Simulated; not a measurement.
## ZrO$_{2}$: field-gradient calculation

The run: field-gradient calculation of ZrO$_{2}$ (6 atoms in the cell). Method and program: DFT, PBE, PAW with the program's default frozen-core files, scalar-relativistic, no spin polarisation.

The structure derives from an entry of the Crystallography Open Database. It belongs to a series of runs on one base structure; here: zz strain of +2 %, PAW files. Figures and captions count atoms from 1; the log counts them from 0 in places.

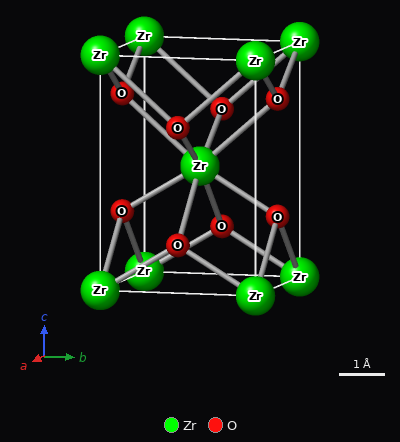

Fig. 1: The structure as given in the input (ball-and-stick view of the cell of the calculation, seen slightly off an axis).

Input:
```yaml
crystal:
  lattice:
    - [3.5961, 0.0, 0.0]
    - [0.0, 3.5961, 0.0]
    - [0.0, 0.0, 5.28054]
  atoms:
    - { symbol: Zr, position: [0.0, 0.0, 0.0] }
    - { symbol: Zr, position: [0.5, 0.5, 0.5] }
    - { symbol: O, position: [0.0, 0.5, 0.203] }
    - { symbol: O, position: [0.0, 0.5, 0.703] }
    - { symbol: O, position: [0.5, 0.0, 0.297] }
    - { symbol: O, position: [0.5, 0.0, 0.797] }
kpoints:
  mp_grid: { grid: [6, 6, 4] }
scf:
  occupations: { method: fermi_dirac, width: 0.01 }
hamiltonian:
  xc: pbe
  pseudopotentials: { kind: paw }
output:
  forces: true
  stress: true
  eigenvalues: true
  efg: { contact_densities: true }
```

Hardware: 2 threads of Intel Xeon (Granite Rapids), 64 GiB of memory available, shared host.

Run as:
```bash
dft run input.yaml --threads 2 --pin off --max-ram 6144MiB --backend cpu --events-out ev --progress --plain --runs-dir out
```

Log:
```
Zr: output.efg is read without spin–orbit coupling, which moves field gradients at and beside such atoms by some per cent and up to a factor of two; PAW files take it under magnetization.noncollinear and magnetization.spin_orbit
Engine: dft, x86_64-unknown-linux-gnu
Pseudopotentials: kind: paw
Pseudopotential: Zr, paw, valence charge 12, recommended cutoff 420 eV (normal), Zr.paw
Pseudopotential: O, paw, valence charge 6, recommended cutoff 420 eV (normal), O.paw
Functional definition: PBE
  parameter kappa = 0.804
  parameter beta = 0.06672455060314922
  exchange = pbe_x(kappa = kappa, mu = beta*pi^2/3)
  correlation = pbe_c(beta = beta)
Crystal: 6 atoms, lattice volume = 68.288 Å³
Basis set: ecut = 420 eV, 1313 PW (Γ), exchange–correlation on 50×50×72 points (8 copies of the dense FFT grid, shifted against one another)
Bands: 30, of which v1, the nominal top of the filled ones, is band 24 counted from 1 (23 counted from 0)
Symmetry: 16 space group operations
Space group: P42/nmc (ITA 137), of the structure as read, at distance tolerance 4.1e-5 Å
k-points: 30 of 144
Non-local potential: Zr, projectors of the file, l = 0: 3, l = 1: 2, l = 2: 2, l = 3: 2
Non-local potential: O, projectors of the file, l = 0: 2, l = 1: 2, l = 2: 1
PAW form: soft (Blöchl's): semilocal exchange-correlation on the pseudo side does not see the compensation charge
PAW one-centre angular grid: Zr, 590 points (default); XC on 64 Gauss nodes
PAW one-centre angular grid: O, 110 points (default); XC on 64 Gauss nodes
Initial density: superposition of atomic densities (neutral atoms: chi_scale 0, normalization atom), corrected by the library's trained network
Initial wavefunctions: pseudopotential atomic-orbital guess
Functional: x = pbe(κ = 0.804, μ = 0.2195149727645171), c = pbe(β = 0.06672455060314922)
SCF iter   1: F=—  HF=-10647.816511 eV  |F-HF|=—  |Δ(HF+E_count)|=         —  Δρ=3.11e-3  dr2=1.48e-3  ethr=1.77e-3  ⟨swp⟩=5.5  Hψ=3685  notcnv=0
preconditioner: auto → Resta (q_TF=auto, 2.573 Å⁻¹)  ε∞=4.2  [insulator: Δε(μ)=4.009 eV  Ē_g=16.642 eV  σ=0.010 eV  W_gap=1.00  n_scr=20 (ndim 8)  ℏωp=29.8 eV  f_vac=0.020  D(μ)=0.00/eV (n_scr^D=0)  ε∞_Penn≈4.2]
SCF iter   2: F=—  HF=-10647.816359 eV  |F-HF|=—  |Δ(HF+E_count)|=   1.52e-4  Δρ=1.59e-3  dr2=4.04e-4  ethr=3.08e-6  ⟨swp⟩=2.0  Hψ=1980  notcnv=0  defer=60
SCF iter   3: F=—  HF=-10647.816588 eV  |F-HF|=—  |Δ(HF+E_count)|=   2.29e-4  Δρ=3.36e-4  dr2=4.86e-5  ethr=8.41e-7  ⟨swp⟩=2.0  Hψ=1439  notcnv=0
automatic band count: iteration 3 solves 28 bands in place of 30: the levels show a gap, and the empty bands left out lie too high to hold charge; the band table lists the bands solved (type scf.n_extra_bands for more)
SCF iter   4: F=—  HF=-10647.816622 eV  |F-HF|=—  |Δ(HF+E_count)|=   3.39e-5  Δρ=8.39e-5  dr2=3.16e-6  ethr=1.01e-7  ⟨swp⟩=2.0  Hψ=1320  notcnv=0
SCF iter   5: F=—  HF=-10647.816625 eV  |F-HF|=—  |Δ(HF+E_count)|=   2.63e-6  Δρ=2.04e-5  dr2=1.62e-7  ethr=6.58e-9  ⟨swp⟩=2.0  Hψ=1250  notcnv=0
SCF iter   6: F=-10647.816625 eV  HF=-10647.816625 eV  |F-HF|=2.63e-8  |Δ(HF+E_count)|=   1.75e-7  Δρ=8.33e-6  dr2=2.95e-8  ethr=2.08e-10  ⟨swp⟩=4.0  Hψ=2952  notcnv=0
SCF 1 converged in 6 iterations: F = -10647.816625 eV  dr2 = 2.95e-8
  greatest PAW one-centre occupation: 0.995 electrons in one spin orbital (limit 2), on the Zr atom at site 1 (counted from 0), in its partial waves of l = 0
SCF converged after 6 iterations
Free energy (F): -10647.816625 eV
Harris-Foulkes:  -10647.816625 eV  (|F-HF|=2.63e-8)
Internal energy: -10647.816625 eV  (E = F + TS)
E sigma→0 (E₀):  -10647.816625 eV
Fermi energy:    13.053912 eV
--- Per-component energies (eV) ---
  E_band       = -151.145966
  E_kinetic    = 1373.225021
  E_local      = -2358.480310  (includes V_loc(G=0)·N_el)
  E_nonlocal   = 342.847866
  E_hartree    = 777.957912
  E_xc         = -623.278141
  E_vxc        = -764.771756  (∫ρ·V_xc dr)
  E_paw        = -6537.662140  (= ΣΔE_a)
  E_vpaw       = -299.895980  (= ΣTr[D̂ρ^β])
  E_aug_tail   = 0.009990  (compensation charges beyond the density's cutoff)
  E_ewald      = -3622.436826
  E_smearing   = -0.000000  (= −TS)
  E_closure    = -0.000000  (closes the sum)
  Σ components = -10647.816625   (vs F -10647.816625, Δ=0.00e0)
--- Forces (eV/Å), atoms counted from 1 ---
  atom   1  Zr     0.00000000     0.00000000     0.00000000
  atom   2  Zr     0.00000000     0.00000000    -0.00000000
  atom   3  O      0.00000000     0.00000000    -0.20084297
  atom   4  O      0.00000000     0.00000000    -0.20084297
  atom   5  O      0.00000000     0.00000000     0.20084297
  atom   6  O      0.00000000     0.00000000     0.20084297
  max |Σ_I F_I| component: 0.00e0 eV/Å
--- Stress (GPa, compression-positive) ---
        2.567141       0.000000       0.000000
        0.000000       2.567141       0.000000
        0.000000       0.000000      -2.684284
  P = ⅓ Tr σ = 0.8167 GPa (8.167 kbar)
--- PAW observables at the nuclei: V_zz in 10²¹ V/m², potentials from the cell's mean, atoms counted from 1 ---
  atom   1  Zr V_zz =    +3.944381   η = 0.0000   by run symmetry: allowed
            electrostatic potential = -5925.847984 V   contact ρ = 490527.527616 e/Å³
  atom   2  Zr V_zz =    +3.944381   η = 0.0000   by run symmetry: allowed
            electrostatic potential = -5925.847984 V   contact ρ = 490527.527616 e/Å³
  atom   3  O  V_zz =    -0.627796   η = 0.6913   by run symmetry: allowed
            electrostatic potential = -628.370904 V   contact ρ = 2156.848102 e/Å³
  atom   4  O  V_zz =    -0.627796   η = 0.6913   by run symmetry: allowed
            electrostatic potential = -628.370904 V   contact ρ = 2156.848102 e/Å³
  atom   5  O  V_zz =    -0.627796   η = 0.6913   by run symmetry: allowed
            electrostatic potential = -628.370904 V   contact ρ = 2156.848102 e/Å³
  atom   6  O  V_zz =    -0.627796   η = 0.6913   by run symmetry: allowed
            electrostatic potential = -628.370904 V   contact ρ = 2156.848102 e/Å³
--- Band table (eV; the first three rows and the last of 30) ---
  k-point 0: bands = ["-36.5067", "-36.4585", "-15.0216", "-14.5045", "-14.5045", "-14.4009", "-14.3686", "-14.3686", "-6.5063", "-5.2295", "-4.7230", "-4.3489", "6.1274", "6.4414", "6.5636", "6.5636", "8.5826", "8.5826", "9.7675", "9.7675", "10.3272", "10.7448", "10.9714", "10.9714", "15.0495", "15.4578", "16.0058", "16.1748"]
  k-point 1: bands = ["-36.4997", "-36.4655", "-14.9401", "-14.5028", "-14.4849", "-14.4849", "-14.3886", "-14.3886", "-6.2599", "-5.1121", "-5.0120", "-4.4859", "6.6059", "6.7373", "6.7373", "6.9682", "8.0278", "8.0278", "9.4641", "9.9280", "10.2034", "10.2034", "11.0072", "11.0072", "15.1923", "15.6621", "15.9833", "16.0693"]
  k-point 2: bands = ["-36.4826", "-36.4826", "-14.7315", "-14.7315", "-14.4405", "-14.4405", "-14.4334", "-14.4334", "-5.6541", "-5.6541", "-4.8111", "-4.8111", "7.1474", "7.1474", "7.3725", "7.3725", "7.8775", "7.8775", "8.3228", "8.3228", "10.5055", "10.5055", "11.0432", "11.0432", "15.5641", "15.5641", "16.0141", "16.0141"]
  k-point 29: bands = ["-36.4500", "-36.4500", "-14.8450", "-14.8450", "-14.8450", "-14.8450", "-14.5247", "-14.5247", "-4.8125", "-4.8125", "-4.8125", "-4.8125", "6.8269", "6.8269", "7.0932", "7.0932", "9.1740", "9.1740", "9.1740", "9.1740", "9.7420", "9.7420", "11.0452", "11.0452", "16.1658", "16.1658", "16.4122", "16.4122"]
```

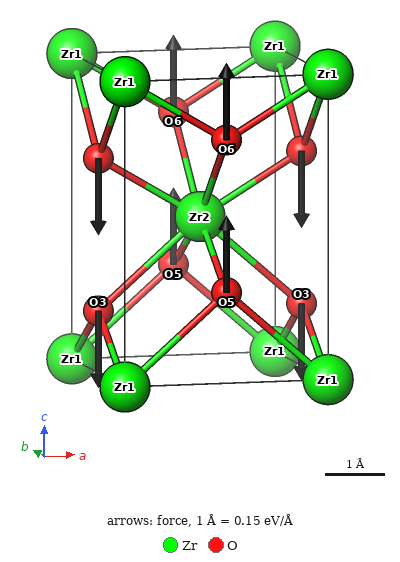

Fig. 2: Forces on the atoms as black arrows (ball-and-stick view of the cell of the calculation, seen slightly off an axis; atoms are numbered from 1 in the order of the input). The largest act on all 4 O atoms (0.20 eV/Å). The geometry is not a stationary point of this energy.

Results in brief:

```tsv
quantity	value
outcome	converged
space group (tolerance 0.01 Å)	P4₂/nmc (137)
electrons treated	48
free energy	−10647.8166 eV
Fermi energy	13.054 eV
gap on the k-point mesh	4.00 eV
pressure	0.82 GPa
field gradient V_zz (10²¹ V/m²)	Zr 3.94, Zr 3.94, O −0.63, O −0.63, O −0.63, O −0.63
largest force (length of the vector)	0.201 eV/Å
wall time	2.3 s (CPU time 3.6 s)
peak memory	0.42 GiB
```

Remarks:

The program warns: the field gradients leave out spin–orbit coupling.
